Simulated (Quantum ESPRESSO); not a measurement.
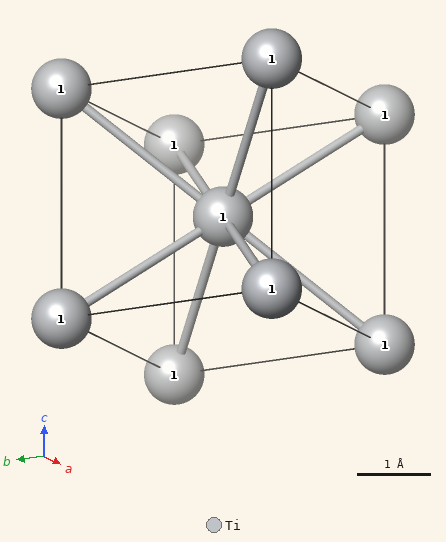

*The input geometry (ball-and-stick view of the cell 2 times as large as that of the calculation, set on its symmetry axes, seen at an oblique angle; atoms are numbered from 1 in the order of the input). An atom can appear more than once, as a periodic image.*

Near neighbours in the periodic cell (some may lie outside the picture): Ti has 8 Ti at 2.84 Å.

# Electronic-structure run, with input and output: Ti (part 1 of 2)

The run: band-structure run of Ti (1 atom in the cell). Method and program: Kohn-Sham DFT of a periodic cell, PBE, PseudoDojo 0.4.1 SR PBE standard, no spin polarisation (Quantum ESPRESSO 7.5).

The structure derives from an entry of the Crystallography Open Database.

**Output**
```
This program is part of the open-source Quantum ESPRESSO suite
     for quantum simulation of materials; please cite
         "P. Giannozzi et al., J. Phys.:Condens. Matter 21 395502 (2009);
         "P. Giannozzi et al., J. Phys.:Condens. Matter 29 465901 (2017);
         "P. Giannozzi et al., J. Chem. Phys. 152 154105 (2020);
          URL
     in publications or presentations arising from this work. More details at

     Message from routine setup:
     using ibrav=0 with symmetry is DISCOURAGED, use correct ibrav instead

     G-vector sticks info
     --------------------
     sticks:   dense  smooth     PW     G-vecs:    dense   smooth      PW
     Sum         727     727    221                12479    12479    2123

     Using Slab Decomposition

     bravais-lattice index     =            0
     lattice parameter (alat)  =       5.3712  a.u.
     unit-cell volume          =     119.2840 (a.u.)^3
     number of atoms/cell      =            1
     number of atomic types    =            1
     number of electrons       =        12.00
     number of Kohn-Sham states=           12
     kinetic-energy cutoff     =      84.0000  Ry
     charge density cutoff     =     336.0000  Ry
     scf convergence threshold =      2.0E-10
     mixing beta               =       0.5000
     number of iterations used =            8  plain     mixing
     Exchange-correlation= PBE
                           (   1   4   3   4   0   0   0)

     celldm(1)=   5.371160  celldm(2)=   0.000000  celldm(3)=   0.000000
     celldm(4)=   0.000000  celldm(5)=   0.000000  celldm(6)=   0.000000

     crystal axes: (cart. coord. in units of alat)
               a(1) = (  -0.577350   0.577350   0.577350 )
               a(2) = (   0.577350  -0.577350   0.577350 )
               a(3) = (   0.577350   0.577350  -0.577350 )

     reciprocal axes: (cart. coord. in units 2 pi/alat)
               b(1) = ( -0.000000  0.866025  0.866025 )
               b(2) = (  0.866025 -0.000000  0.866025 )
               b(3) = (  0.866025  0.866025  0.000000 )

     PseudoPot. # 1 for Ti read from file:
     Ti.upf
     Pseudo is Norm-conserving + core correction, Zval = 12.0
     Generated using ONCVPSP code by D. R. Hamann
     Using radial grid of 1586 points,  6 beta functions with:
                l(1) =   0
                l(2) =   0
                l(3) =   1
                l(4) =   1
                l(5) =   2
                l(6) =   2

     atomic species   valence    mass     pseudopotential
     Ti               12.00    47.86700     Ti( 1.00)

     48 Sym. Ops., with inversion, found

   Cartesian axes

     site n.     atom                  positions (alat units)
         1        Ti     tau(   1) = (   0.0000000   0.0000000   0.0000000  )

     number of k points=    56  Fermi-Dirac smearing, width (Ry)=  0.0037
                       cart. coord. in units 2pi/alat
        k(    1) = (   0.0000000   0.0000000   0.0000000), wk =   0.0015026
        k(    2) = (   0.0787296   0.0787296   0.0000000), wk =   0.0180316
        k(    3) = (   0.1574592   0.1574592   0.0000000), wk =   0.0180316
        k(    4) = (   0.2361887   0.2361887   0.0000000), wk =   0.0180316
        k(    5) = (   0.3149183   0.3149183   0.0000000), wk =   0.0180316
        k(    6) = (   0.3936479   0.3936479   0.0000000), wk =   0.0180316
        k(    7) = (   0.1574592   0.0787296   0.0787296), wk =   0.0360631
        k(    8) = (   0.2361887   0.1574592   0.0787296), wk =   0.0721262
        k(    9) = (   0.3149183   0.2361887   0.0787296), wk =   0.0721262
        k(   10) = (   0.3936479   0.3149183   0.0787296), wk =   0.0721262
        k(   11) = (   0.4723775   0.3936479   0.0787296), wk =   0.0360631
        k(   12) = (   0.3149183   0.1574592   0.1574592), wk =   0.0360631
        k(   13) = (   0.3936479   0.2361887   0.1574592), wk =   0.0721262
        k(   14) = (   0.4723775   0.3149183   0.1574592), wk =   0.0721262
        k(   15) = (   0.4723775   0.2361887   0.2361887), wk =   0.0360631
        k(   16) = (   0.5511071   0.3149183   0.2361887), wk =   0.0360631
        k(   17) = (   0.1574592   0.1574592   0.1574592), wk =   0.0120210
        k(   18) = (   0.2361887   0.2361887   0.1574592), wk =   0.0360631
        k(   19) = (   0.3149183   0.3149183   0.1574592), wk =   0.0360631
        k(   20) = (   0.3936479   0.3936479   0.1574592), wk =   0.0360631
        k(   21) = (  -0.0000000  -0.0000000   0.1574592), wk =   0.0090158
        k(   22) = (   0.3149183   0.2361887   0.2361887), wk =   0.0360631
        k(   23) = (   0.3936479   0.3149183   0.2361887), wk =   0.0721262
        k(   24) = (   0.4723775   0.3936479   0.2361887), wk =   0.0360631
        k(   25) = (   0.0000000  -0.0787296   0.2361887), wk =   0.0360631
        k(   26) = (   0.4723775   0.3149183   0.3149183), wk =   0.0360631
        k(   27) = (  -0.0000000  -0.1574592   0.3149183), wk =   0.0360631
        k(   28) = (   0.0787296  -0.0787296   0.3149183), wk =   0.0360631
        k(   29) = (  -0.0000000  -0.2361887   0.3936479), wk =   0.0360631
        k(   30) = (   0.0787296  -0.1574592   0.3936479), wk =   0.0721262
        k(   31) = (  -0.0000000  -0.3149183   0.4723775), wk =   0.0360631
        k(   32) = (   0.0787296  -0.2361887   0.4723775), wk =   0.0721262
        k(   33) = (   0.1574592  -0.1574592   0.4723775), wk =   0.0360631
        k(   34) = (  -0.7872958  -0.3149183  -0.3149183), wk =   0.0360631
        k(   35) = (  -0.7085662  -0.2361887  -0.3149183), wk =   0.0721262
        k(   36) = (  -0.6298367  -0.2361887  -0.2361887), wk =   0.0120210
        k(   37) = (   0.3149183   0.3149183   0.3149183), wk =   0.0120210
        k(   38) = (   0.3936479   0.3936479   0.3149183), wk =   0.0360631
        k(   39) = (   0.0000000   0.0000000   0.3149183), wk =   0.0090158
        k(   40) = (   0.4723775   0.3936479   0.3936479), wk =   0.0120210
        k(   41) = (  -0.0000000  -0.0787296   0.3936479), wk =   0.0360631
        k(   42) = (  -0.0000000  -0.1574592   0.4723775), wk =   0.0360631
        k(   43) = (   0.0787296  -0.0787296   0.4723775), wk =   0.0360631
        k(   44) = (  -0.0000000  -0.2361887   0.5511071), wk =   0.0360631
        k(   45) = (   0.0787296  -0.1574592   0.5511071), wk =   0.0721262
        k(   46) = (  -0.7872958  -0.2361887  -0.2361887), wk =   0.0360631
        k(   47) = (  -0.7085662  -0.1574592  -0.2361887), wk =   0.0360631
        k(   48) = (  -0.0000000  -0.0000000   0.4723775), wk =   0.0090158
        k(   49) = (  -0.0000000  -0.0787296   0.5511071), wk =   0.0360631
        k(   50) = (  -0.0000000  -0.1574592   0.6298367), wk =   0.0360631
        k(   51) = (   0.0787296  -0.0787296   0.6298367), wk =   0.0360631
        k(   52) = (  -0.7872958  -0.1574592  -0.1574592), wk =   0.0360631
        k(   53) = (  -0.0000000  -0.0000000   0.6298367), wk =   0.0090158
        k(   54) = (  -0.0000000  -0.0787296   0.7085662), wk =   0.0360631
        k(   55) = (  -0.7872958  -0.0787296  -0.0787296), wk =   0.0120210
        k(   56) = (  -0.0000000  -0.0000000   0.7872958), wk =   0.0090158

     Dense  grid:    12479 G-vectors     FFT dimensions: (  32,  32,  32)

     Initial potential from superposition of free atoms

     starting charge      11.9984, renormalised to      12.0000
     Starting wfcs are   10 randomized atomic wfcs +    2 random wfcs

     Self-consistent Calculation

     iteration #  1     ecut=    84.00 Ry     beta= 0.50
     Davidson diagonalization with overlap
     ethr =  1.00E-02,  avg # of iterations =  3.4

     Threshold (ethr) on eigenvalues was too large:
     Diagonalizing with lowered threshold

     Davidson diagonalization with overlap
     ethr =  2.99E-04,  avg # of iterations =  1.2

     total energy              =    -118.69268716 Ry
     estimated scf accuracy    <       0.03777737 Ry

     iteration #  2     ecut=    84.00 Ry     beta= 0.50
     Davidson diagonalization with overlap
     ethr =  3.15E-04,  avg # of iterations =  1.9

     total energy              =    -118.70224606 Ry
     estimated scf accuracy    <       0.00228198 Ry

     iteration #  3     ecut=    84.00 Ry     beta= 0.50
     Davidson diagonalization with overlap
     ethr =  1.90E-05,  avg # of iterations =  2.1

     total energy              =    -118.70269254 Ry
     estimated scf accuracy    <       0.00010030 Ry

     iteration #  4     ecut=    84.00 Ry     beta= 0.50
     Davidson diagonalization with overlap
     ethr =  8.36E-07,  avg # of iterations =  2.2

     total energy              =    -118.70270311 Ry
     estimated scf accuracy    <       0.00000576 Ry

     iteration #  5     ecut=    84.00 Ry     beta= 0.50
     Davidson diagonalization with overlap
     ethr =  4.80E-08,  avg # of iterations =  1.4

     total energy              =    -118.70270229 Ry
     estimated scf accuracy    <       0.00000194 Ry

     iteration #  6     ecut=    84.00 Ry     beta= 0.50
     Davidson diagonalization with overlap
     ethr =  1.62E-08,  avg # of iterations =  2.0

     total energy              =    -118.70270270 Ry
     estimated scf accuracy    <       0.00000009 Ry

     iteration #  7     ecut=    84.00 Ry     beta= 0.50
     Davidson diagonalization with overlap
     ethr =  7.19E-10,  avg # of iterations =  1.4

     total energy              =    -118.70270271 Ry
     estimated scf accuracy    <          3.4E-09 Ry

     iteration #  8     ecut=    84.00 Ry     beta= 0.50
     Davidson diagonalization with overlap
     ethr =  2.82E-11,  avg # of iterations =  2.1

     total energy              =    -118.70270271 Ry
     estimated scf accuracy    <          5.1E-10 Ry

     iteration #  9     ecut=    84.00 Ry     beta= 0.50
     Davidson diagonalization with overlap
     ethr =  4.25E-12,  avg # of iterations =  1.0

     End of self-consistent calculation

          k = 0.0000 0.0000 0.0000 (  1505 PWs)   bands (ev):

   -43.6496 -19.5421 -19.5421 -19.5421   6.9863  13.8665  13.8665  13.8665
    15.5925  15.5925  30.2138  30.2138

          k = 0.0787 0.0787 0.0000 (  1529 PWs)   bands (ev):

   -43.6400 -19.5946 -19.5583 -19.5424   7.2621  13.7426  13.8259  14.0666
    15.4574  15.6007  29.7214  30.1428

          k = 0.1575 0.1575 0.0000 (  1529 PWs)   bands (ev):

   -43.6139 -19.7338 -19.6017 -19.5431   8.0367  13.4266  13.6103  14.6355
    15.2854  15.6366  28.1777  29.4725

          k = 0.2362 0.2362 0.0000 (  1545 PWs)   bands (ev):

   -43.5796 -19.9123 -19.6581 -19.5442   9.1202  13.0438  13.2643  15.3421
    15.4706  15.7159  25.8388  28.1710

          k = 0.3149 0.3149 0.0000 (  1553 PWs)   bands (ev):

   -43.5478 -20.0729 -19.7094 -19.5453  10.0714  12.7179  13.2809  15.5035
    15.8251  16.3677  23.4205  26.9645

          k = 0.3936 0.3936 0.0000 (  1552 PWs)   bands (ev):

   -43.5289 -20.1668 -19.7396 -19.5459  10.4465  12.5342  13.8254  15.5778
    15.9090  16.9899  21.7357  26.2727

          k = 0.1575 0.0787 0.0787 (  1529 PWs)   bands (ev):

   -43.6221 -19.6902 -19.5764 -19.5550   7.7894  13.5706  13.6283  14.4792
    15.2635  15.6585  28.8775  29.5857

          k = 0.2362 0.1575 0.0787 (  1543 PWs)   bands (ev):

   -43.5919 -19.8414 -19.6288 -19.5609   8.7385  13.2150  13.3041  15.1638
    15.2310  15.7615  27.1069  28.3222

          k = 0.3149 0.2362 0.0787 (  1554 PWs)   bands (ev):

   -43.5588 -20.0001 -19.6921 -19.5632   9.8248  12.8473  13.0524  15.3177
    15.8583  16.1507  24.6489  27.1245

          k = 0.3936 0.3149 0.0787 (  1563 PWs)   bands (ev):

   -43.5334 -20.1184 -19.7409 -19.5647  10.5058  12.6083  13.2917  15.4981
    15.9689  17.0087  22.4373  26.2450

          k = 0.4724 0.3936 0.0787 (  1556 PWs)   bands (ev):

   -43.5240 -20.1620 -19.7591 -19.5652  10.6503  12.5234  13.6297  15.5368
    16.0608  17.4027  21.4470  25.9186

          k = 0.3149 0.1575 0.1575 (  1556 PWs)   bands (ev):

   -43.5629 -19.9612 -19.6826 -19.5851   9.7491  12.8205  13.0313  15.1649
    15.8845  16.1526  25.9571  26.1966

          k = 0.3936 0.2362 0.1575 (  1561 PWs)   bands (ev):

   -43.5362 -20.0561 -19.7570 -19.5956  10.7054  12.5187  12.9041  15.3380
    15.9734  17.2116  23.6009  25.1114

          k = 0.4724 0.3149 0.1575 (  1558 PWs)   bands (ev):

   -43.5202 -20.1066 -19.8087 -19.5994  11.0931  12.5021  13.0073  15.4996
    16.0600  18.1721  21.6891  24.5009

          k = 0.4724 0.2362 0.2362 (  1553 PWs)   bands (ev):

   -43.5189 -20.0599 -19.8525 -19.6135  11.4799  12.2606  12.7791  15.5122
    15.9790  18.5523  22.7265  22.8215

          k = 0.5511 0.3149 0.2362 (  1548 PWs)   bands (ev):

   -43.5124 -20.0385 -19.9126 -19.6184  11.7284  12.3761  12.5740  15.6613
    15.9470  19.6760  21.2386  22.4504

          k = 0.1575 0.1575 0.1575 (  1550 PWs)   bands (ev):

   -43.5995 -19.8195 -19.5805 -19.5805   8.5238  13.2321  13.2321  15.2124
    15.5005  15.5005  28.0241  28.0241

          k = 0.2362 0.2362 0.1575 (  1549 PWs)   bands (ev):

   -43.5697 -19.9537 -19.6468 -19.5859   9.5818  12.8451  12.8743  15.4866
    15.7009  16.1481  25.9318  26.9633

          k = 0.3149 0.3149 0.1575 (  1557 PWs)   bands (ev):

   -43.5422 -20.0611 -19.7216 -19.5910  10.5520  12.5562  12.8188  15.5927
    15.8457  17.1478  23.4957  26.0284

          k = 0.3936 0.3936 0.1575 (  1556 PWs)   bands (ev):

   -43.5258 -20.1198 -19.7703 -19.5940  10.9101  12.4040  13.2658  15.6768
    15.9272  17.9409  21.6754  25.4864

          k =-0.0000-0.0000 0.1575 (  1529 PWs)   bands (ev):

   -43.6305 -19.6123 -19.5748 -19.5748   7.5311  13.8258  13.8258  14.0688
    15.1283  15.7588  29.2180  30.5599

          k = 0.3149 0.2362 0.2362 (  1558 PWs)   bands (ev):
```

The PBE band structure behind this needed 15 s on one thread of Arm Neoverse V2. The host was shared, so the time is rough.
